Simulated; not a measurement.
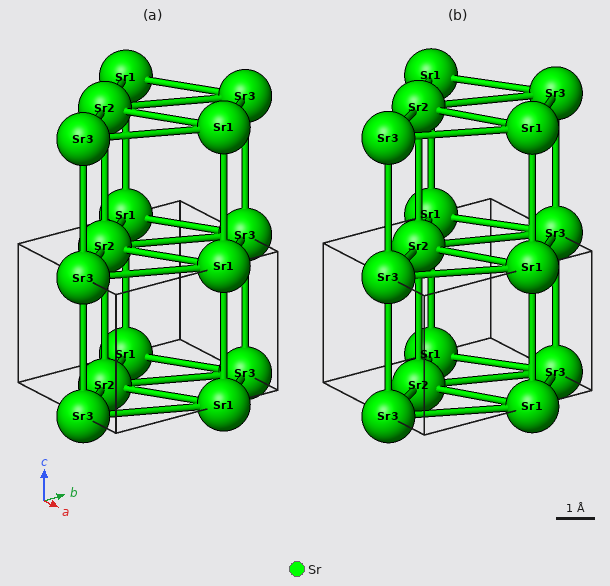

Left: a symmetric starting cell of Sr. Right: the same structure after one change, at the same scale. Style: ball-and-stick. Shown: the cell of the calculation, repeated 1 × 1 × 2 with one cell outlined, slightly off an axis.

Method: DFT LDA, scalar-relativistic, plane waves, PAW. Settings: plane-wave cutoff 420 eV; k-point mesh 9 × 9 × 12; occupations gaussian; smearing width 0.1 eV; no spin polarisation.

**What was changed?**

The cell is strained by +0.5 % along c and +3.5 % across it (volume +7.5 %) and atoms are displaced by 0.16 Å relative to the cell: Sr3 0.16 Å along −a. No relaxation follows. The starting cell wasn't computed here and needn't be at equilibrium, so the pressure needn't be due to the change alone.

**How do the computed properties respond?**

The pressure is −1.5 GPa (not all of it need come from the change, since the unchanged cell can be under pressure at this level too). The principal stresses (compression positive) are −0.8 GPa along c and −1.9 GPa across it. The largest forces, 0.18 eV/Å, act on Sr1, Sr2 and Sr3; on Sr3 it points along +a. The forces point straight back along the displacements (cosine −1.00). Near-neighbour distances before and after: Sr–Sr 4.090 → 4.501 Å, Sr–Sr 3.817 → 3.834 Å, Sr–Sr 4.074 → 4.088 Å. The space group stays P-62m (No. 189).

Time and hardware: the LDA single point behind this (3 atoms in its input) took 53 s on one thread (processor not recorded). The program was a development build.
